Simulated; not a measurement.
System: La₈Zn₃Sb₁₆ (cell with a defect).

```cif
data_structure
_symmetry_space_group_name_H-M 'P 1'
_symmetry_Int_Tables_number 1
_cell_length_a 8.8736
_cell_length_b 8.8736
_cell_length_c 10.3293
_cell_angle_alpha 90.000
_cell_angle_beta 90.000
_cell_angle_gamma 90.000
_cell_volume 813.33
loop_
_atom_site_label
_atom_site_type_symbol
_atom_site_fract_x
_atom_site_fract_y
_atom_site_fract_z
_atom_site_occupancy
La1 La 0.49510 0.25000 0.76371 1
La2 La 0.00490 0.25000 0.76371 1
La3 La 0.49321 0.75000 0.75563 1
La4 La 0.00679 0.75000 0.75563 1
La5 La 0.25000 0.00490 0.23629 1
La6 La 0.75000 0.00679 0.24437 1
La7 La 0.25000 0.49510 0.23629 1
La8 La 0.75000 0.49321 0.24437 1
Sb1 Sb 0.49463 0.25000 0.13086 1
Sb2 Sb 0.00537 0.25000 0.13086 1
Sb3 Sb 0.50185 0.75000 0.15140 1
Sb4 Sb 0.99815 0.75000 0.15140 1
Sb5 Sb 0.25000 0.49463 0.86914 1
Sb6 Sb 0.75000 0.50185 0.84860 1
Sb7 Sb 0.25000 0.00537 0.86914 1
Sb8 Sb 0.75000 0.99815 0.84860 1
Sb9 Sb 0.25000 0.25000 0.50000 1
Sb10 Sb 0.75000 0.25000 0.50588 1
Sb11 Sb 0.25000 0.75000 0.49412 1
Sb12 Sb 0.75000 0.75000 0.50000 1
Sb13 Sb 0.49935 0.00065 0.50000 1
Sb14 Sb 0.00065 0.00065 0.50000 1
Sb15 Sb 0.49935 0.49935 0.50000 1
Sb16 Sb 0.00065 0.49935 0.50000 1
Zn1 Zn 0.75000 0.25000 0.99877 1
Zn2 Zn 0.25000 0.75000 0.00123 1
Zn3 Zn 0.75000 0.75000 0.00000 1
```

Theory: DFT PBE, scalar-relativistic, plane waves, PAW.

**What can the converged valence pseudo-density and electron localisation function tell about the bonding?**

La–Zn (3.33 Å): the density is about 0.11 e/Å³ at the midpoint; the ELF is about 0.10 at the midpoint (no shared electron pair shows on this line).
Zn–Sb (2.72 Å): ρ is about 0.33 e/Å³ halfway; the ELF reaches about 0.55 near the midpoint.

**Does the calculation make it a metal, or give it a gap?**

It has no gap at the Fermi level at this level of theory.

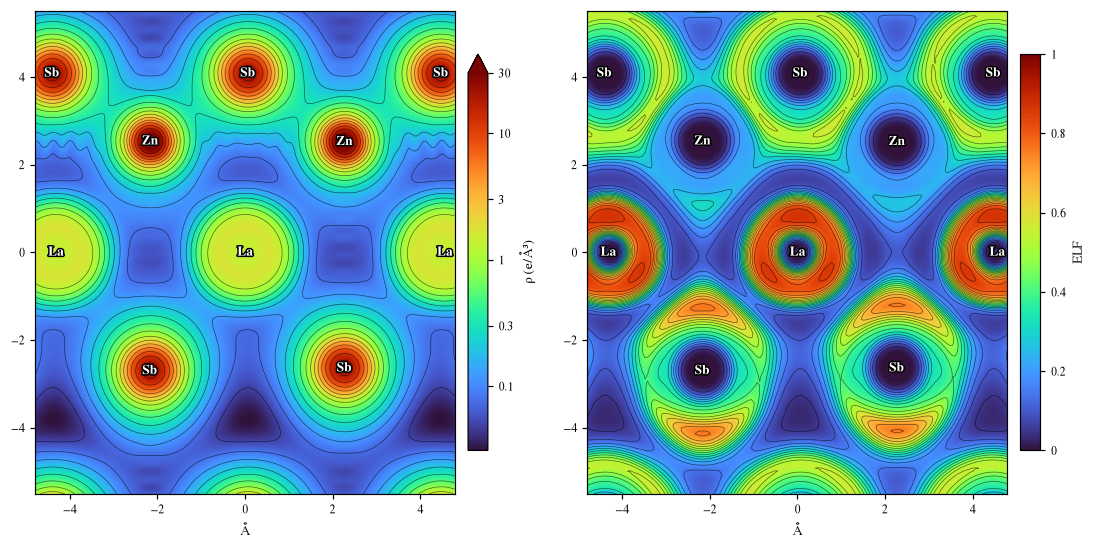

Computed valence pseudo-density and electron localisation function on the (010) plane of the calculation cell, in this order. 

Run time: the PBE relaxation behind this (27 atoms in its input) took 91 s of wall time on 8 threads of Intel Xeon Platinum 8259CL (Skylake/Cascade Lake), with a peak memory of 2.8 GiB. The command was `dft run input.yaml --threads 8 --pin off --max-ram 14336MiB --backend cpu --events-out ev --progress --plain --runs-dir out`. The host was shared with other jobs. The program was a development build.
